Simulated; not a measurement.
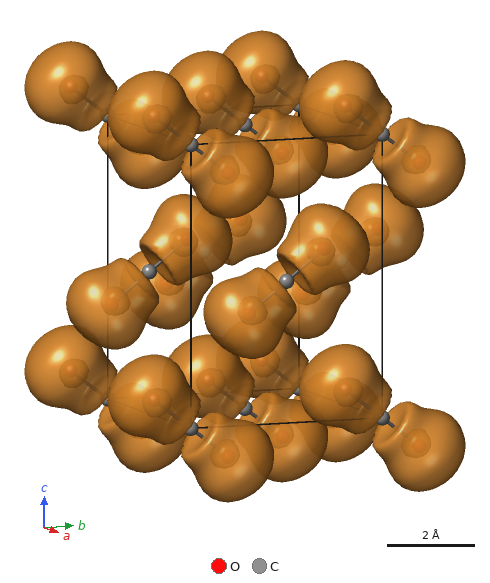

*CO2. Isosurface of the ELF at 0.65 (orange), seen slightly off an axis. Only the valence region is drawn (cores and ρ < 0.01 e/Å³ removed). Sticks mark near contacts.*

Space group Cmce; a cell that goes back to a database of computed crystals (as listed there, or changed since), not necessarily the ambient phase.

The calculation used an electronic-structure code, Kohn-Sham DFT of a periodic cell, PBEsol, built-in PAW.

In a PAW calculation such maps are meaningful between the atoms, not at the nuclei.

Describe the localisation domains.

Answer. The ELF exceeds this value in eight regions on O in which the atom's valence shell and bonds are merged, counted in one cell of 12 atoms. Any copies at cell faces, edges or corners count once. Along the contacts the grid gives the following. C–O (1.17 Å): the ELF peaks at about 0.80 between the atoms (inside overlapping PAW spheres, so only a guide): a short, multiple covalent bond.

Does the calculation make it a metal, or give it a gap?

Answer. It is gapped, with a Kohn–Sham gap of 6.6 eV on the k-point mesh (the band edges may lie off the mesh, which would make the gap smaller).

Time and hardware: the PBEsol relaxation behind this (6 atoms in its input) took 8.5 s on 2 threads of Arm Neoverse V2, with a peak memory of 0.36 GiB. The command was `dft run input.yaml --threads 2 --pin off --max-ram 5632MiB --backend cpu --events-out ev --progress --plain --runs-dir out`. The host was shared, so the time is rough. The program was a development build.
